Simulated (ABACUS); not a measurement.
# Geometry relaxation, with input and output: RbBr (part 3 of 3)

Continued. System: RbBr (Fm-3m, 2 atoms in the cell). Method: Kohn-Sham DFT of a periodic cell, PBE, PseudoDojo NC SR 0.4.1 PBE standard, no spin polarisation (ABACUS 3.10.1); cutoff 1360.57 eV, 6×6×6 k-mesh, fermi-dirac of 0.05 eV. The structure derives from an entry of the Crystallography Open Database. The settings are looser than a standard set-up, so the numbers are not reference values.

Geometry of the input (Å; fractional positions):
```
4.8465  0.0000  0.0000
2.4233  4.1972  0.0000
2.4233  1.3991  3.9572
Rb 0.0000  0.0000  0.0000
Br 0.5000  0.5000  0.5000
```

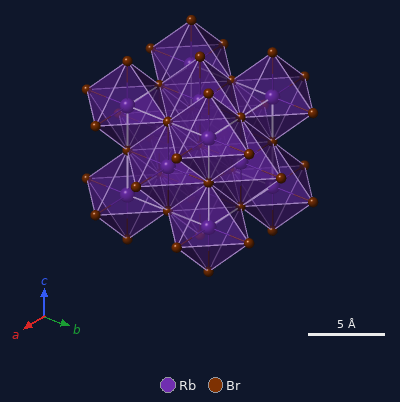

Fig. 1: The structure as given in the input (polyhedral view of the cell 4 times as large as that of the calculation, set on its symmetry axes, seen at an oblique angle; polyhedra are completed across the faces of the cell).

### File STRU
```
ATOMIC_SPECIES
Rb 85.4678 Rb.upf
Br 79.9040 Br.upf

NUMERICAL_ORBITAL
Rb_confined-atom_10au_2s1p.orb
Br_confined-atom_7au_1s1p.orb

LATTICE_CONSTANT
1.8897261258

LATTICE_VECTORS
4.8465098800 0.0000000000 0.0000000000
2.4232549400 4.1972006758 0.0000000000
2.4232549400 1.3990668919 3.9571587465

ATOMIC_POSITIONS
Direct

Rb
0.0
1
0.0000000000 0.0000000000 0.0000000000 1 1 1

Br
0.0
1
0.5000000000 0.5000000000 0.5000000000 1 1 1
```

### File KPT
```
K_POINTS
0
Gamma
6 6 6 0 0 0
```

Run as:
```bash
OMP_NUM_THREADS=1 python run_abacus.py > log
```

### Results in brief

- outcome: converged
- space group (tolerance 0.01 Å): Fm-3m (225)
- electrons treated: 16
- free energy: −1167.5133 eV
- Fermi energy: 3.251 eV
- pressure: −0.03 GPa
- final volume: 87.26 Å³
- largest force (length of the vector) at the end: under 0.001 eV/Å
- final cell: a = 4.979 Å, b = 4.979 Å, c = 4.979 Å, α = 60.00°, β = 60.00°, γ = 60.00°
- hardware: 4 threads of Intel Xeon @ 2.50GHz (Skylake/Cascade Lake), 16 GiB of memory available, shared host
- wall time: 9.4 s (CPU time 35 s)
- peak memory: 0.4 GiB

### Remarks

The settings depart from the standard set-up of this series, which can bear on the numbers. Points of doubt noted for this run: home made orbitals.
